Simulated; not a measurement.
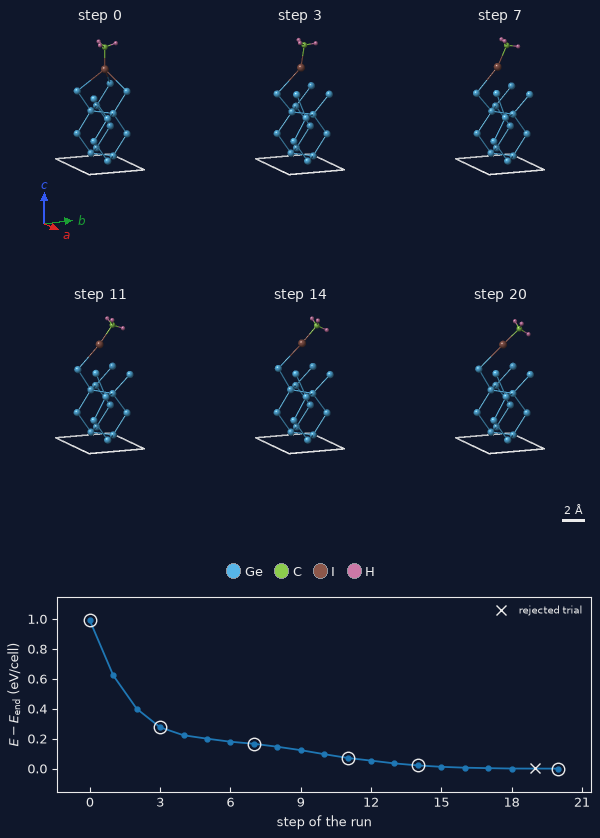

Frames of a constrained relaxation of a slab of composition Ge$_{16}$H$_{3}$CI (cut from the Fd-3m phase), marked on the history of the run. The picture is a ball-and-stick view of the cell of the calculation, outlined in the plane, without the vacuum (origin shifted), seen slightly off an axis.

Case: 1 CH3I a cell, donor, over a hollow Ge-Ge-Ge site. The slab is the (1 1 0) face of Ge with CH3I on it. 8 atoms are held fixed.

These are results of DFT PBE+D3(BJ), scalar-relativistic, plane waves, PAW, not measurements.

Input
```yaml
crystal:
  lattice:
    - [8.0601468099, 0.0, 0.0]
    - [0.0, 5.6993844666, 0.0]
    - [0.0, 0.0, 26.5469101074]
  atoms:
    - { symbol: Ge, position: [0.25, 0.0, 0.301353339] }
    - { symbol: Ge, position: [0.75, 0.0, 0.301353339] }
    - { symbol: Ge, position: [0.5, 0.25, 0.301353339] }
    - { symbol: Ge, position: [0.0, 0.25, 0.301353339] }
    - { symbol: Ge, position: [0.5, 0.5, 0.3772580938] }
    - { symbol: Ge, position: [0.0, 0.5, 0.3772580938] }
    - { symbol: Ge, position: [0.75, 0.75, 0.3772580938] }
    - { symbol: Ge, position: [0.25, 0.75, 0.3772580938] }
    - { symbol: Ge, position: [0.75, -0.0021244953, 0.4558198178] }
    - { symbol: Ge, position: [0.25, -0.0021244953, 0.4558198178] }
    - { symbol: Ge, position: [0.0, 0.2521244953, 0.4558198178] }
    - { symbol: Ge, position: [0.5, 0.2521244953, 0.4558198178] }
    - { symbol: Ge, position: [0.0, 0.4985261277, 0.5322537564] }
    - { symbol: Ge, position: [0.5, 0.4985261277, 0.5322537564] }
    - { symbol: Ge, position: [0.25, 0.7514738723, 0.5322537564] }
    - { symbol: Ge, position: [0.75, 0.7514738723, 0.5322537564] }
    - { symbol: C, position: [0.75, 0.2495087092, 0.6833824559] }
    - { symbol: I, position: [0.75, 0.2495087092, 0.6030717911] }
    - { symbol: H, position: [0.7927091, 0.4228089247, 0.697312514] }
    - { symbol: H, position: [0.622521154, 0.2151550046, 0.697312514] }
    - { symbol: H, position: [0.834769746, 0.1105621984, 0.697312514] }
basis:
  ecutwfc: 420
kpoints:
  mp_grid: { grid: [3, 4, 1] }
hamiltonian:
  xc: pbe
  dispersion: d3bj
scf:
  occupations: { method: gaussian, width: 0.1 }
output:
  forces: true
  eigenvalues: true
  write_density: true
  write_potential: true
  elf: true
  volumetric_format: npy
relax:
  adjacent_minimum: "off"
  f_tol: 0.04
  max_steps: 100
  constraints: [{ sites: [0, 1, 2, 3, 4, 5, 6, 7] }]
efield:
  axis: 3
  dipole_correction: true
  ramp_width: 0.04
```

Command:
```bash
dft run input.yaml --threads 4 --pin off --max-ram 10240MiB --backend cpu --events-out ev --progress --plain --runs-dir out
```

Q: Describe the path.

A: Over 19 accepted moves (20 points after the start) the energy falls by 0.990 eV per cell of the calculation. The largest force component left free by the constraints goes from 1.6 to 0.019 eV/Å. The line search rejected the trial step at point 19 of the run, counted from 0. H21 moves most: 2.20 Å within the plane. Largest moves by element: H 2.20 Å, C 1.58 Å, Ge 0.52 Å, I 0.38 Å. The cell stays as it was. Among the contacts that change: Ge13–I18 3.100 → 3.890 Å, Ge14–I18 3.100 → 3.790 Å, Ge10–Ge15 2.468 → 2.559 Å, Ge16–I18 3.405 → 3.322 Å. Bond angles that change, for instance: Ge10–Ge15–Ge13 109.3° → 85.5°, Ge10–Ge15–Ge14 109.3° → 85.9°, Ge11–Ge13–Ge15 109.3° → 127.7°. From step 0 to 3: Ge15 moves most (0.48 Å), energy −0.714 eV per cell of the calculation. From step 3 to 7: H21 moves most (0.49 Å), energy −0.110 eV per cell of the calculation. From step 7 to 11: H21 moves most (0.77 Å), energy −94.5 meV per cell of the calculation. From step 11 to 14: H21 moves most (0.58 Å), energy −50.0 meV per cell of the calculation. From step 14 to 20: H21 moves most (0.52 Å), energy −21.4 meV per cell of the calculation.

```json
{"step": "0", "E − E(0), meV/atom": "0.00", "largest force component, eV/Å": "1.6018", "note": ""}
{"step": "1", "E − E(0), meV/atom": "-17.50", "largest force component, eV/Å": "0.6234", "note": ""}
{"step": "2", "E − E(0), meV/atom": "-28.10", "largest force component, eV/Å": "0.4841", "note": ""}
{"step": "3", "E − E(0), meV/atom": "-34.01", "largest force component, eV/Å": "0.4149", "note": ""}
{"step": "4", "E − E(0), meV/atom": "-36.55", "largest force component, eV/Å": "0.2158", "note": ""}
{"step": "5", "E − E(0), meV/atom": "-37.63", "largest force component, eV/Å": "0.2092", "note": ""}
{"step": "6", "E − E(0), meV/atom": "-38.60", "largest force component, eV/Å": "0.0638", "note": ""}
{"step": "7", "E − E(0), meV/atom": "-39.26", "largest force component, eV/Å": "0.1728", "note": ""}
{"step": "8", "E − E(0), meV/atom": "-40.20", "largest force component, eV/Å": "0.1587", "note": ""}
{"step": "9", "E − E(0), meV/atom": "-41.28", "largest force component, eV/Å": "0.1188", "note": ""}
{"step": "10", "E − E(0), meV/atom": "-42.56", "largest force component, eV/Å": "0.1235", "note": ""}
{"step": "11", "E − E(0), meV/atom": "-43.76", "largest force component, eV/Å": "0.0872", "note": ""}
{"step": "12", "E − E(0), meV/atom": "-44.62", "largest force component, eV/Å": "0.0836", "note": ""}
{"step": "13", "E − E(0), meV/atom": "-45.50", "largest force component, eV/Å": "0.0694", "note": ""}
{"step": "14", "E − E(0), meV/atom": "-46.14", "largest force component, eV/Å": "0.0881", "note": ""}
{"step": "15", "E − E(0), meV/atom": "-46.59", "largest force component, eV/Å": "0.1041", "note": ""}
{"step": "16", "E − E(0), meV/atom": "-46.87", "largest force component, eV/Å": "0.0743", "note": ""}
{"step": "17", "E − E(0), meV/atom": "-47.01", "largest force component, eV/Å": "0.1322", "note": ""}
{"step": "18", "E − E(0), meV/atom": "-47.13", "largest force component, eV/Å": "0.0593", "note": ""}
{"step": "19", "E − E(0), meV/atom": "-47.05", "largest force component, eV/Å": "0.0785", "note": "rejected"}
{"step": "20", "E − E(0), meV/atom": "-47.16", "largest force component, eV/Å": "0.0193", "note": ""}
```

Limits of the set-up: the periodic images lie only 5.7 Å apart, so the values are limited by the cell's size.

Run time: the PBE+D3(BJ) relaxation behind this (21 atoms in its input) took 20 min (wall time) on 4 threads of Arm Neoverse V1, with a peak memory of 3.9 GiB. The host was shared, and the program was a development build.
